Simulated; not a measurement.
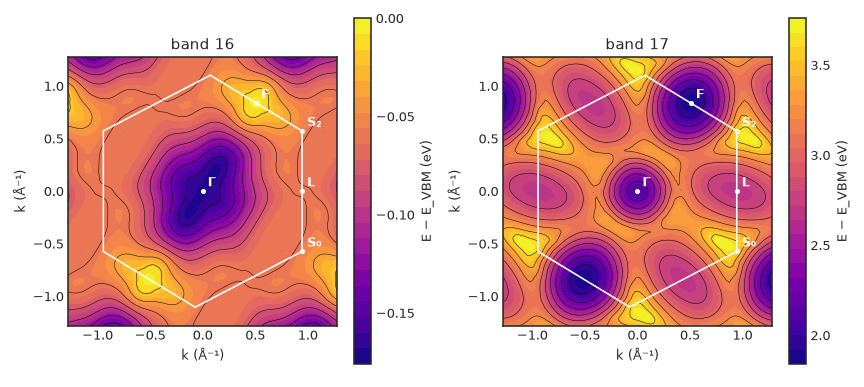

Two bands of Sr$_{2}$NCl (R-3m) over the plane through Γ, L and F: the highest mostly filled and the lowest mostly empty one.

Theory: DFT PBE, scalar-relativistic, plane waves, PAW; levels and slopes on a dense k mesh at the converged density. No spin polarisation. The levels come from a k mesh of 18×18×18 points. Cell and positions as given, without relaxation.

**Give both levels and their distance at the named points.**

```csv
point,lower band (eV),upper band (eV),distance (eV)
Γ,−0.17,2.08,2.25
L,−0.06,2.69,2.74
F,0.00,1.85,1.85
```

**Where are the band edges of the whole zone?**

The valence band has three equivalent maxima at F, nearly flat in one direction, with masses 1.09 and 3.47 mₑ across; the conduction band has three equivalent minima at F, principal masses 0.41, 0.42 and 1.38 mₑ. The gap is direct, 1.85 eV at this level of theory, which underestimates gaps and can reorder valleys that lie close.

Spin-orbit coupling, left out here, can change the gap, its kind, the place of the band edges and the masses, since the compound holds Sr. The mesh is coarse (steps of 0.10 Å⁻¹).

The run behind this (4 atoms in its input) needed 76 s (wall time) on one thread of Arm Neoverse V1, with a peak memory of 0.79 GiB. Command: `dft run input.yaml --threads 1 --pin off --max-ram 3072MiB --backend cpu --events-out ev --progress --plain --runs-dir out`. The host was shared, and the program was a development build.
